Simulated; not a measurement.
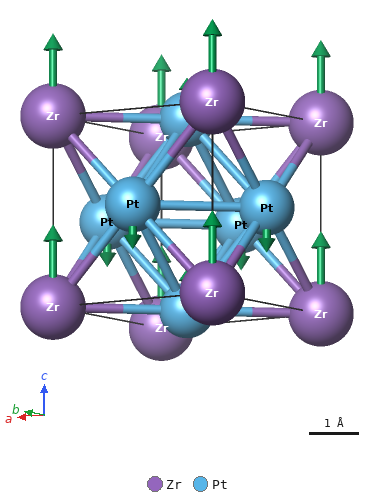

One vibrational mode of solid ZrPt3 at the zone centre. The green arrows are the displacements of the atoms (eigenvector over the root of the mass), of arbitrary overall length and sign. A ball-and-stick model of the cell of the calculation, seen from a free direction.

Theory: DFT LDA, scalar-relativistic, plane waves, PAW. Settings: plane-wave cutoff 420 eV; k-point mesh 10 × 10 × 10; occupations fermi dirac; smearing width 0.15 eV; no spin polarisation.

The frequencies depend somewhat on the k-mesh and the smearing.

Give the symmetry, activity and frequency of this mode.

Answer. This is the T₁u mode (triply degenerate; one member of the set is drawn) at 182 cm⁻¹, the highest optical level, infrared-active by symmetry. All motion is along c; the kinetic energy is shared as Zr 51 %, Pt 49 %. The crystal is a metal, so free carriers screen the infrared response.

Time and hardware: a run of the LDA phonon calculation behind this took 3.2 min of wall time on one thread of Arm Neoverse V2, with a peak memory of 1.7 GiB. The host was shared, and the program was a development build.
